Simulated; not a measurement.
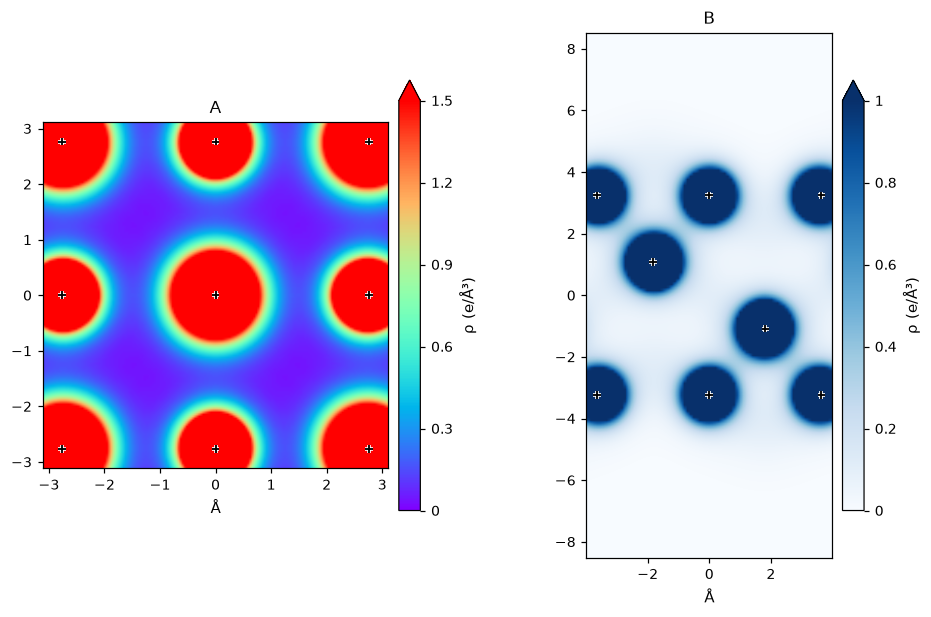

The valence electron density of 2 systems, each on a plane through atoms (crosses mark nuclei in the plane).

Method: DFT PBEsol, scalar-relativistic, plane waves, PAW.

System 1: TlF, the (010) plane of the conventional cell. Space group Fm-3m.

```
Tl F
1.0
     3.90535   -3.90535    0.00000
     3.90535    3.90535    0.00000
     0.00000    0.00000    5.53355
Tl F
4 4
Cartesian
  0.0000 0.0000 0.0000
  1.9527 -1.9527 2.7668
  3.9054 0.0000 0.0000
  1.9527 1.9527 2.7668
  1.9527 -1.9527 0.0000
  0.0000 0.0000 2.7668
  1.9527 1.9527 0.0000
  3.9054 0.0000 2.7668
```

System 2: PtPb (slab), the (100) plane of the calculation cell, a cut from vacuum to vacuum. Not relaxed (largest force component 0.8 eV/Å).

```yaml
crystal:
  lattice:
    - [3.74050, 0.00000, 0.00000]
    - [0.00000, 7.27361, 0.00000]
    - [0.00000, 0.00000, 23.63833]
  atoms:
    - { symbol: Pt, position: [0.00000, 0.25000, 0.31728] }
    - { symbol: Pb, position: [0.50000, 0.00000, 0.36296] }
    - { symbol: Pb, position: [0.50000, 0.50000, 0.36296] }
    - { symbol: Pt, position: [0.00000, 0.75000, 0.40864] }
    - { symbol: Pt, position: [0.50000, 0.25000, 0.45432] }
    - { symbol: Pb, position: [0.00000, 0.00000, 0.50000] }
    - { symbol: Pb, position: [0.00000, 0.50000, 0.50000] }
    - { symbol: Pt, position: [0.50000, 0.75000, 0.54568] }
    - { symbol: Pt, position: [0.00000, 0.25000, 0.59136] }
    - { symbol: Pb, position: [0.50000, 0.00000, 0.63704] }
    - { symbol: Pb, position: [0.50000, 0.50000, 0.63704] }
    - { symbol: Pt, position: [0.00000, 0.75000, 0.68272] }
```

**Match each panel to its system.**

Panel A is system 1, TlF: the plane holds Tl and F. Tl–F (2.76 Å): ρ at the midpoint is about 0.18 e/Å³. Panel B is system 2, PtPb: the plane holds Pb and Pt. Pt–Pb (2.82 Å): ρ is about 0.35 e/Å³ halfway.

Wall time of the runs: PBEsol cell relaxation (2 atoms), 18 s on 2 threads; PBEsol single point (12 atoms), 52 s on 4 threads. They ran on Arm Neoverse V1. Launch command of the longer: `dft run input.yaml --threads 4 --pin off --max-ram 10240MiB --backend cpu --events-out ev --progress --plain --runs-dir out`. This isn't a like-for-like benchmark. The hosts were shared, so the times are rough. The program was a development build.
